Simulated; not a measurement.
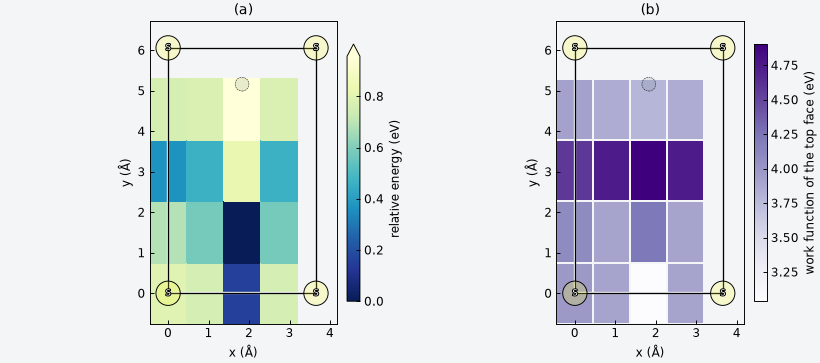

Cu on a SnS₂(100) slab cut from the P-3m1 phase (9 atoms of substrate and one adsorbate in a 1 × 1 cell). One Cu atom a 1 × 1 cell is placed over a mesh of places on the rigid (1 0 0) surface, and only its height is relaxed. Places are given modulo a cell vector. The map is drawn in real space over the plane of the surface. Grid: 4 × 4 points. All energies are given in eV relative to the lowest grid point. At some places the adsorbate sinks to or below the level of the top layer. With one adsorbate in each 1 × 1 cell, its nearest image is 3.7 Å away, so neighbouring adsorbates interact. Theory: DFT PBEsol, scalar-relativistic, plane waves, PAW.

Panel (a) is the energy and panel (b) the computed work function of the top face on the same grid.

Drawn: one coloured cell a grid point, labelled circles for the atoms of the top layer and small ones for the second layer, the outline of one cell of the plane, one colour for all values above the top of the scale.

How does the work function of the top face vary over the map, and what is it at the lowest grid point?

It runs from 3.04 eV at a bridge site between two S atoms, (2/4, 0/4) of the cell vectors to 4.90 eV at a place at or below the level of the top layer, (2/4, 2/4) of the cell vectors. At the lowest grid point, a place at or below the level of the top layer, (2/4, 1/4) of the cell vectors, it is 4.22 eV.

```csv
"place along a₂ ↓, place along a₁ →",0/4,1/4,2/4,3/4
3/4,3.92,3.85,3.78,3.85
2/4,4.57,4.73,4.90,4.73
1/4,4.09,3.91,4.22,3.91
0/4,3.98,3.91,3.04,3.91
```
